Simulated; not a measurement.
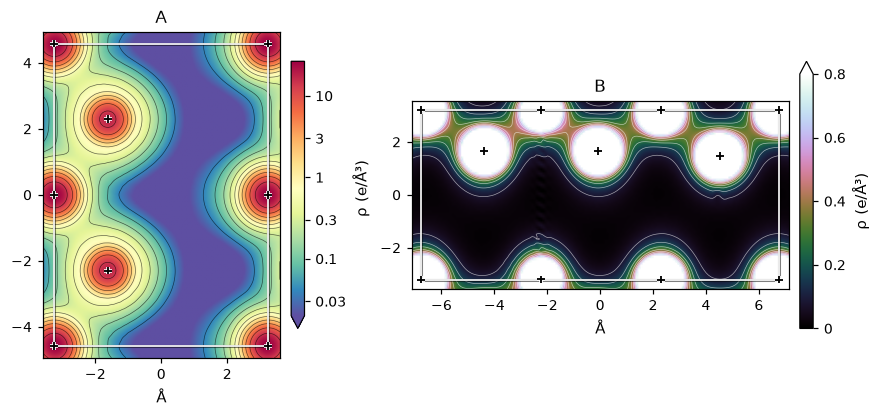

The valence pseudo-density of 2 systems, each on a plane through atoms (crosses mark nuclei in the plane).

Level of theory: DFT PBEsol, scalar-relativistic, plane waves, PAW.

System 1: Sn$_{5}$Ge, the (100) plane of the conventional cell. Space group Imm2; a cell that goes back to a database of computed crystals (as listed there, or changed since), not necessarily the ambient phase.

```
CELL_PARAMETERS angstrom
0.00000 -3.20187 3.20187
0.00000 9.57404 9.57404
-6.40721 0.00000 0.00000
ATOMIC_POSITIONS crystal
Sn 0.50000 0.66537 0.99956
Sn 0.00000 0.16537 0.49956
Sn 0.00000 0.83463 0.49956
Sn 0.50000 0.33463 0.99956
Ge 0.00000 0.50000 0.50122
Ge 0.50000 0.00000 0.00122
Sn 0.50000 0.84089 0.76017
Sn 0.00000 0.34089 0.26017
Sn 0.50000 0.50000 0.72932
Sn 0.00000 0.00000 0.22932
Sn 0.00000 0.65911 0.26017
Sn 0.50000 0.15911 0.76017
```

System 2: CdTe, the (011) plane of the conventional cell. Space group F-43m.

Q: Match each panel to its system.

A: Panel A is system 2, CdTe: the plane holds Cd and Te. Cd–Te (2.81 Å): ρ at the midpoint is about 0.35 e/Å³. Panel B is system 1, Sn$_{5}$Ge: the plane holds Sn and Ge. Sn–Ge (2.65 Å): ρ at the midpoint is about 0.41 e/Å³.

Run times: of two timed runs behind this (PBEsol cell relaxation; inputs of 2 to 6 atoms), the shorter needed 10 s of wall time and the longer 4 min, on 1 to 2 threads of AMD EPYC 9R45 (Zen 5) or Arm Neoverse V2. The hosts were shared, so the times are rough. The program was a development build.
